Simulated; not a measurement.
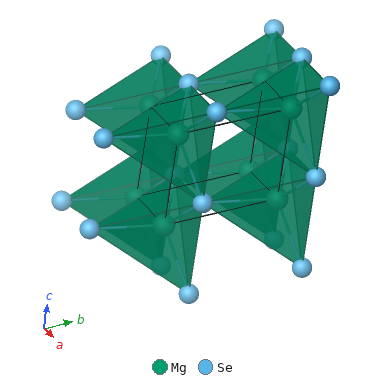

The crystal in a polyhedral representation, seen slightly off an axis. Lines trace the edges of the simulation cell. Some neighbours outside the box are added.

Input deck:
```yaml
crystal:
  lattice:
    - [0.0, 2.97354065, 2.97354065]
    - [2.97354065, 0.0, 2.97354065]
    - [2.97354065, 2.97354065, 0.0]
  atoms:
    - { symbol: Mg, position: [0.0, 0.0, 0.0] }
    - { symbol: Se, position: [0.25, 0.25, 0.25] }
kpoints:
  mp_grid: { grid: [8, 8, 8] }
  band_path:
    path:
      - [0.0, 0.0, 0.0]
      - [-0.5, -0.5, 0.0]
      - [-0.375, -0.375, 0.25]
      - [-0.375, 0.0, 0.375]
      - [0.0, 0.0, 0.5]
      - [-0.5, -0.25, 0.25]
    npoints: 1
hamiltonian:
  xc: pbe
scf:
  occupations: { method: fermi_dirac, width: 0.02 }
  n_extra_bands: 4
output:
  forces: true
  stress: true
  eigenvalues: true
```
Run as:
```sh
dft run input.yaml --threads 4 --pin off --max-ram 4608MiB --backend cpu --events-out ev --progress --plain --runs-dir out
```

Results below were computed with DFT, PBE, plane waves, PAW; the settings were an energy cutoff of 420 eV, k-grid 8×8×8, Fermi-Dirac smearing of 0.02 eV, no spin polarisation.

What is the electronic character?

A semiconductor at this level, with a gap of 2.65 eV, direct.

What is the computed pressure?

The computed pressure is 1.1 GPa (compressed: it would expand).

Its origin is a structure listed in the Materials Project. Earlier steps of the study may have refined or changed the cell and positions. The program was used for an electronic-structure calculation on it.

Cost: the PBE single point behind this (2 atoms in its input) took 0.79 s of wall time on 4 threads of Arm Neoverse V2, with a peak memory of 0.33 GiB. The host was shared, so the time is rough. The program was a development build.
